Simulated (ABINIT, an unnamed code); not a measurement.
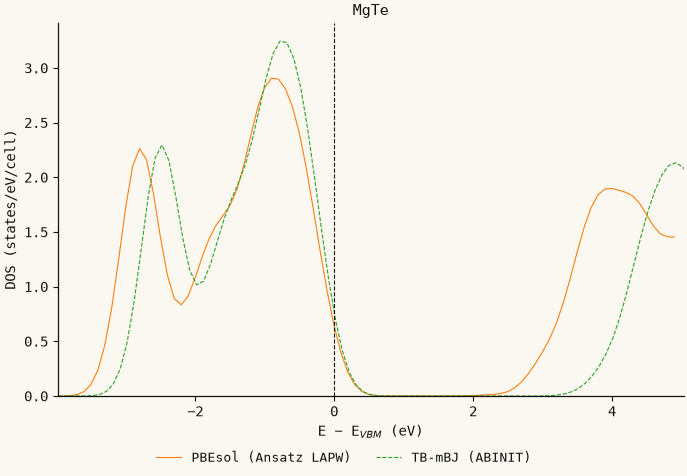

Total densities of states of zincblende MgTe, space group F-43m (No. 216), 2 atoms in the primitive cell (cubic a = 6.464 Å), by two methods on the same cell. The DOS curves are built from the levels of the k mesh with Gaussians 0.55 eV wide, which also blur the band edges; ripples of that width can come from the mesh. Each is counted from its own valence-band top.

Q: What changes from one method to the other?

A: PBEsol (unnamed-code LAPW) gives a gap of 2.30 eV and TB-mBJ (ABINIT) gives a gap of 3.50 eV.

Settings. PBEsol (unnamed-code LAPW): all-electron LAPW, no spin polarisation, no spin-orbit coupling, 7×7×7 k mesh, Fermi-Dirac smearing of 0.05 eV (unnamed code). TB-mBJ (ABINIT): JTH PAW LDA v2.0, no spin polarisation, no spin-orbit coupling, 7×7×7 k mesh, 626 eV cutoff, Fermi-Dirac smearing of 0.05 eV (ABINIT).

Gaps are the smallest over all k points computed. The two runs differ in program as well. Spin-orbit coupling is left out, which matters for Te. The usual form of MgTe is wurtzite or NiAs-type. TB-mBJ (ABINIT): the constant c of TB-mBJ comes from the pseudo density here, which moves gaps by up to 0.3 eV between sets of potentials. TB-mBJ (ABINIT): the PAW data sets were made with another functional. LDA, GGA and most meta-GGA functionals understate gaps.

Wall-clock times with 2 atoms in the input: PBEsol band structure in the unnamed code, 27 s on one thread of Intel Xeon at 2.5 GHz (Skylake/Cascade Lake). The hosts were shared, and the unnamed code was a development build.
